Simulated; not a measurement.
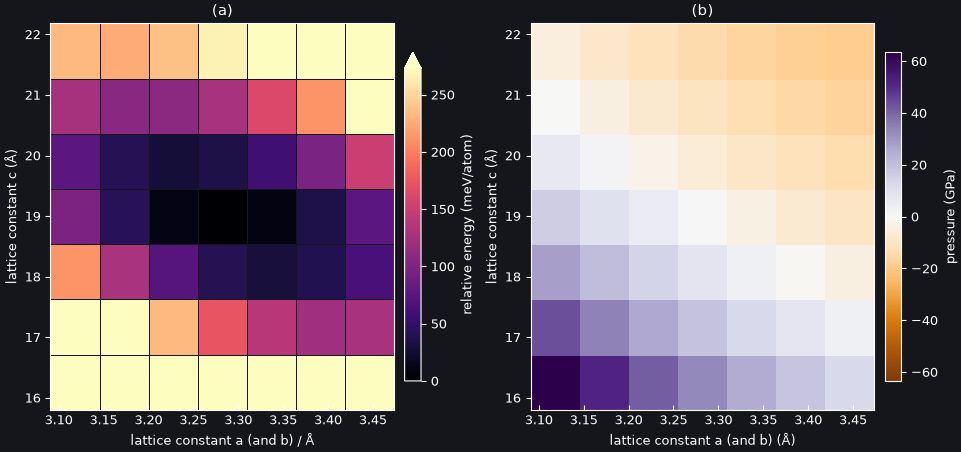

MoSe2 (R3m, No. 160; 3 atoms in the cell). The energy is mapped over the lattice constants a and c of the conventional cell. First axis: lattice constant a (and b). Second axis: lattice constant c. Nothing is relaxed (fractional coordinates fixed). Grid: 7 × 7 points. Points are written as (first, second). Energies are in meV/atom, from the lowest grid point. The band gap closes in part of the range. Level of theory: DFT PBE+D3(BJ), scalar-relativistic, plane waves, PAW. Settings: cutoff 420 eV, k-mesh 9×9×9, gaussian smearing 0.05 eV, no spin polarisation.

Panel (a) is the energy; panel (b) is the computed pressure, in GPa.

The picture shows one coloured cell a grid point, one colour for all values above the top of the scale.

How does the pressure vary over the map, and what is it at the lowest grid point?

Answer. It runs from −19 GPa at (3.446 Å, 21.73 Å) to 63 GPa at (3.118 Å, 16.26 Å). At the lowest grid point, (3.282 Å, 18.99 Å), it is 0 GPa.

```tsv
lattice constant c ↓, lattice constant a (and b) →	3.118	3.173	3.228	3.282	3.337	3.392	3.446
21.73	−5	−9	−12	−14	−16	−17	−19
20.81	0	−4	−8	−11	−13	−15	−17
19.90	7	2	−3	−6	−9	−12	−14
18.99	16	10	5	0	−4	−7	−10
18.08	28	20	14	8	3	−1	−4
17.17	44	34	26	19	13	8	3
16.26	63	52	42	33	25	18	13
```

PAW datasets: the set soft_1.

Run time: the run behind this (3 atoms in its input) took 22 min of wall time on one thread of Arm Neoverse N1. Command: `dft run input.yaml --threads 1 --pin off --max-ram 2048MiB --backend cpu --events-out ev --progress --plain --runs-dir out`. The host was shared, and the program was a development build.
